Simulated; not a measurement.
System: Ca, space group I4/mmm (No. 139).

Starting cell:
```
CELL_PARAMETERS angstrom
-2.16376 -2.16376 -2.15304
-2.16376 -2.16376 2.15304
-8.65504 8.65504 0.00000
ATOMIC_POSITIONS crystal
Ca 0.00000 0.00000 0.12500
Ca 0.50000 0.50000 0.87500
Ca 0.00000 0.00000 0.62500
Ca 0.50000 0.50000 0.37500
```

Computed with an electronic-structure code: rigid opening of a crystal across a plane by lengthening cell vector c along the normal, one cut a cell, unrelaxed, by plane-wave density functional theory with PAW datasets, free energies less that of the undisturbed cell; scalar-relativistic. Level: PBEsol, no spin polarisation.

- wave cutoff: 420 eV
- k mesh: 17×17×5
- occupations: Gaussian
- smearing width: 0.15 eV
- k shift: (0, 0, 0) (mesh steps)
- start: relaxed
- height of the cut: 0 (fraction of cell vector c)

What does the calculation give for the separation energy and traction against opening? The opening takes the values −0.30, −0.15, 0.00, 0.25, 0.50, 0.75, 1.00, 1.50, 2.00, 3.00, 4.50, 6.00 Å.

The energy levels off at about 1040 mJ/m², the work of separating the two rigid halves, or 520 mJ/m² for each new face on average. The energy rises on both sides of the starting structure, which is therefore the lowest of these points. The separation energy is 61.3 mJ/m² at opening −0.30 Å and 1039.8 mJ/m² at 6.00 Å; the lowest computed point is at opening 0.00 Å (0.0 mJ/m²), in a single well. The traction goes from −4.38 GPa at opening −0.30 Å to 0.03 GPa at 6.00 Å, not monotonically, with a high of 4.35 GPa at 1.00 Å. The greatest sampled traction is 4.35 GPa.

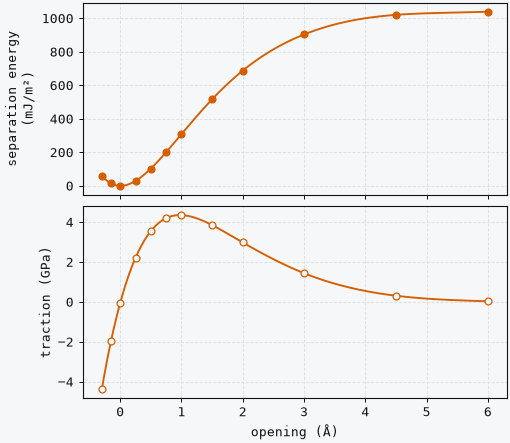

Timing: 12 of the runs behind this (PBEsol single point; inputs of 4 atoms) took 21 to 35 s of wall time each (median 25 s), on 2 threads of Intel Xeon at 2.8 GHz (Skylake/Cascade Lake). Launch command: `dft run input.yaml --threads 2 --pin off --max-ram 5120MiB --backend cpu --events-out ev --progress --plain --runs-dir out`. The hosts were shared with other jobs. The program was a development build.
